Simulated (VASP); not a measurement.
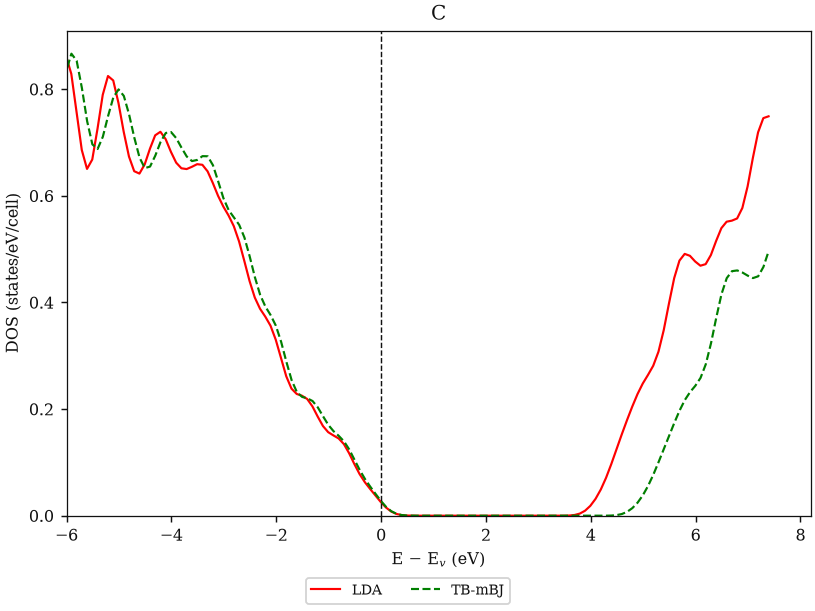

Total densities of states of diamond-type C, space group Fd-3m (No. 227), 2 atoms in the primitive cell (cubic a = 3.555 Å), by two methods on the same cell. The DOS curves are built from the levels of the k mesh with Gaussians 0.55 eV wide, which also blur the band edges; ripples of that width can come from the mesh. Each is counted from its own valence-band top.

How do the methods compare?

Answer. LDA gives a gap of 4.12 eV and TB-mBJ gives a gap of 4.97 eV.

Settings. LDA: VASP PAW LDA potentials, release 64 (C), no spin polarisation, no spin-orbit coupling, 14×14×14 k mesh, 520 eV cutoff, Gaussian smearing of 0.03 eV (VASP 6.6.1). TB-mBJ: VASP PAW PBE potentials, release 64 (C), no spin polarisation, no spin-orbit coupling, 14×14×14 k mesh, 520 eV cutoff, Gaussian smearing of 0.03 eV (VASP 6.6.1).

Gaps are the smallest over all k points computed. Diamond is metastable; the stable form of carbon is graphite. The cell was derived from a database entry in an earlier step, so it needn't be the measured one. LDA, GGA and most meta-GGA functionals understate gaps. TB-mBJ: the PAW data sets were made with another functional. TB-mBJ: this is a model potential built to give gaps, with no total energy. The cell is at −7 GPa in LDA.

Wall times with 2 atoms in the input: LDA band structure, 7.4 s; TB-mBJ band structure, 25 s. They ran on one MPI rank of Intel Xeon 6975P-C (Granite Rapids). Launch command: `mpirun -np 1 vasp_std > vasp.out`. Each time covers all that its run computed. The hosts were shared with other jobs, which can slow a run.
